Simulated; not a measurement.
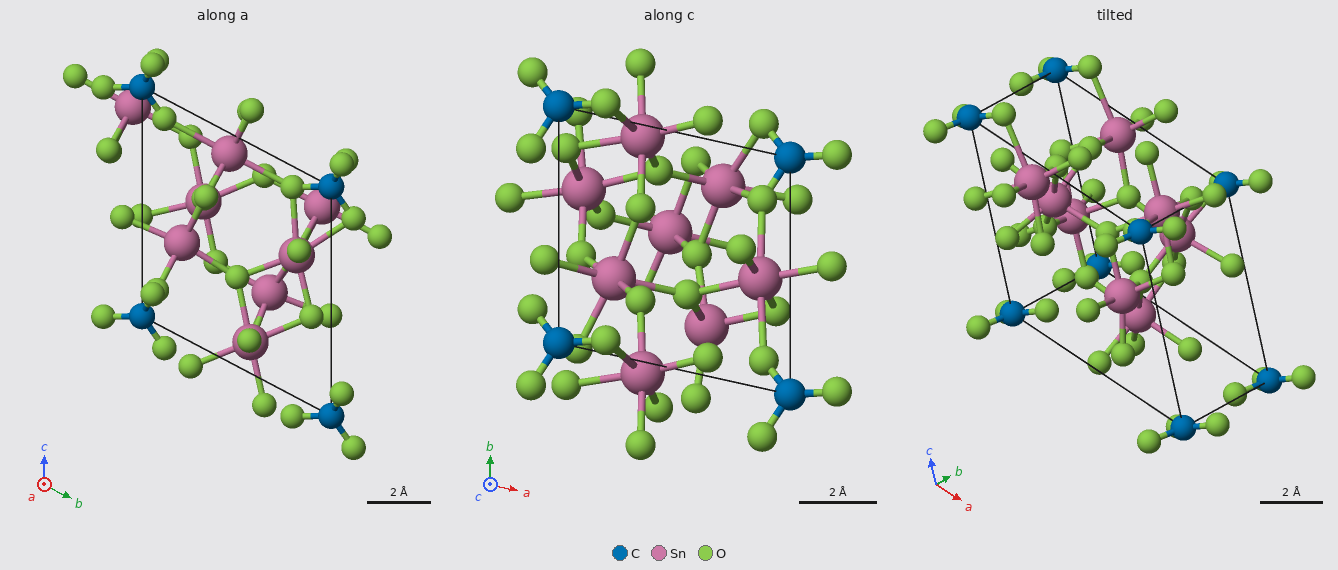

The image is a ball-and-stick drawing of a crystal, viewed along the a axis, along the c axis and slightly off an axis. The parallelepiped is the simulation cell. Some atoms of the next cells are drawn as well. Cell: a = 6.827 Å, b = 6.827 Å, c = 8.077 Å, α = 115.00°, β = 115.00°, γ = 90.00°.

Caption:

- Composition: Sn$_{7}$CO$_{16}$.
- The space group is P1: only translations remain.
- Cell content: 7 Sn, 1 C, 16 O, that is 1 formula unit.
- C is coordinated by three O in a distorted trigonal planar arrangement at about 1.2 to 1.3 Å.
- The bonds build a three-dimensional framework.

The structure was taken from a structure listed in the Materials Project, repeated into a supercell with a point defect put in. The atoms were relaxed in a fixed cell with DFT PBE, scalar-relativistic, plane waves, PAW.

Cost: the PBE relaxation behind this (24 atoms in its input) took 12 min of wall time on 4 threads of Intel Xeon 6975P-C (Granite Rapids), with a peak memory of 1.7 GiB. The host was shared, and the program was a development build.
